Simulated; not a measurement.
Ti$_{3}$C$_{2}$

The calculation's input:

```
crystal:
  lattice:
    - [3.0666049652, 0.0, 0.0]
    - [-1.5333024826, 2.6557578032, 0.0]
    - [0.0, 0.0, 15.11715007]
  atoms:
    - { symbol: Ti, position: [0.33333333, 0.66666667, 0.84387771] }
    - { symbol: Ti, position: [0.66666667, 0.33333333, 0.34387771] }
    - { symbol: Ti, position: [0.66666667, 0.33333333, 0.15612229] }
    - { symbol: Ti, position: [0.33333333, 0.66666667, 0.65612229] }
    - { symbol: Ti, position: [0.0, 0.0, 0.0] }
    - { symbol: Ti, position: [0.0, 0.0, 0.5] }
    - { symbol: C, position: [0.66666667, 0.33333333, 0.91410376] }
    - { symbol: C, position: [0.33333333, 0.66666667, 0.41410376] }
    - { symbol: C, position: [0.66666667, 0.33333333, 0.58589624] }
    - { symbol: C, position: [0.33333333, 0.66666667, 0.08589624] }
basis:
  ecutwfc: 500
kpoints:
  mp_grid: { grid: [12, 12, 4] }
hamiltonian:
  xc: r2scan
scf:
  occupations: { method: gaussian, width: 0.1 }
output:
  forces: true
  stress: true
  eigenvalues: true
  write_density: true
  write_potential: true
  elf: true
  volumetric_format: npy
relax:
  adjacent_minimum: "off"
  f_tol: 0.005
  max_steps: 80
  cell: { stress_tol: 0.05 }
```

Launched as:

```sh
dft run input.yaml --threads 2 --pin off --max-ram 5120MiB --backend cpu --events-out ev --progress --plain --runs-dir out
```

Below, planes, directions and counts refer to the conventional cell (a = 3.06 Å, b = 3.06 Å, c = 15.12 Å, α = 90.00°, β = 90.00°, γ = 120.00°).

Space group P6₃/mmc; a cell that goes back to a database of computed crystals (as listed there, or changed since), not necessarily the ambient phase; computed without spin polarisation.

Theory: DFT r2SCAN, scalar-relativistic, plane waves, PAW.

In a PAW calculation such maps are meaningful between the atoms, not at the nuclei.

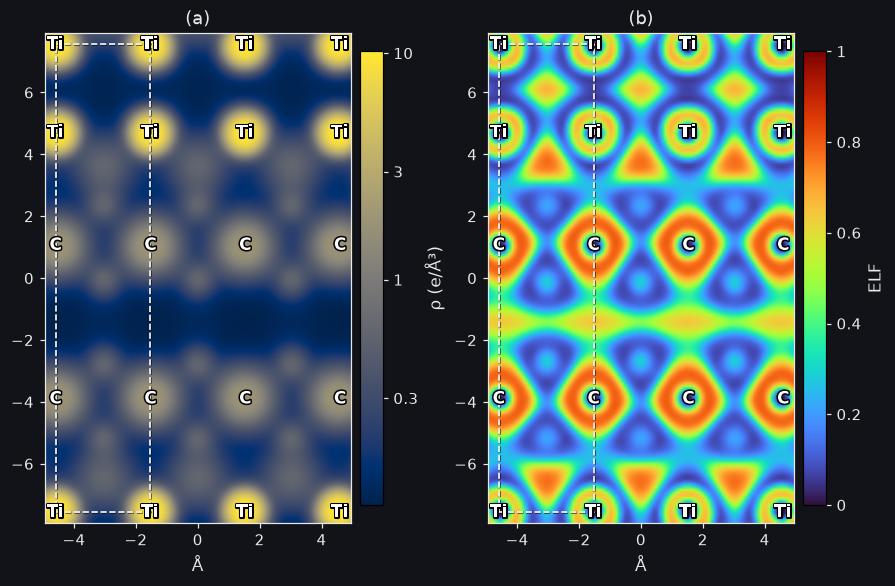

Figure 1. (a) valence electron density; (b) ELF on the (010) plane of the conventional cell.

**What does the map show?**

- The plane passes through Ti and C nuclei.
- Atoms just off the plane (Ti, 0.9 Å away and C, 0.9 Å away) can leave unmarked features too.
- Ti–Ti (2.85 Å): ρ is about 0.12 e/Å³ halfway; the ELF is about 0.05 at the midpoint: no localised pair shows between them.
- Between the atoms the lowest density in this plane is 0.1 e/Å³.
- The features right at Ti lie inside the PAW spheres, where the map follows smoothed inner orbitals and isn't to be read closely.

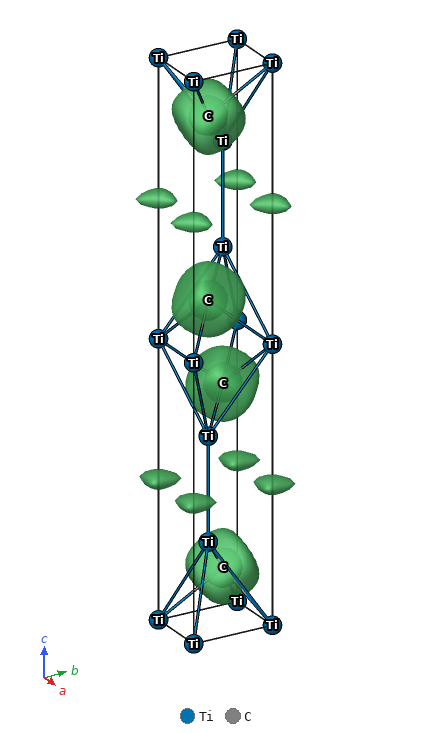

Figure 2. Isosurface of the ELF at 0.7 (green), seen slightly off an axis. Only the valence region is drawn (cores and ρ < 0.01 e/Å³ removed). Sticks mark near contacts.

**Identify the bonds, lone pairs and shells in this picture.**

At this value the surface marks out four regions wrapped around C (the valence shell of each) and two pockets between the atoms, centred on no nucleus (multi-centre or interstitial), counted in one cell of 10 atoms. Any copies at cell faces, edges or corners count once.


Ti–C (2.06 Å): the ELF peaks at about 0.80 in the valence shell of C, 0.7 Å from its nucleus, and is about 0.30 at the midpoint.

**Does the calculation make it a metal, or give it a gap?**

It is metallic or semimetallic at this level of theory: no gap opens.

Run time: a run of the r2SCAN cell relaxation behind this (10 atoms in its input) took 3.9 min of wall time on 2 threads of AMD EPYC (Zen 3), with a peak memory of 0.93 GiB. The host was shared with other jobs. The program was a development build.
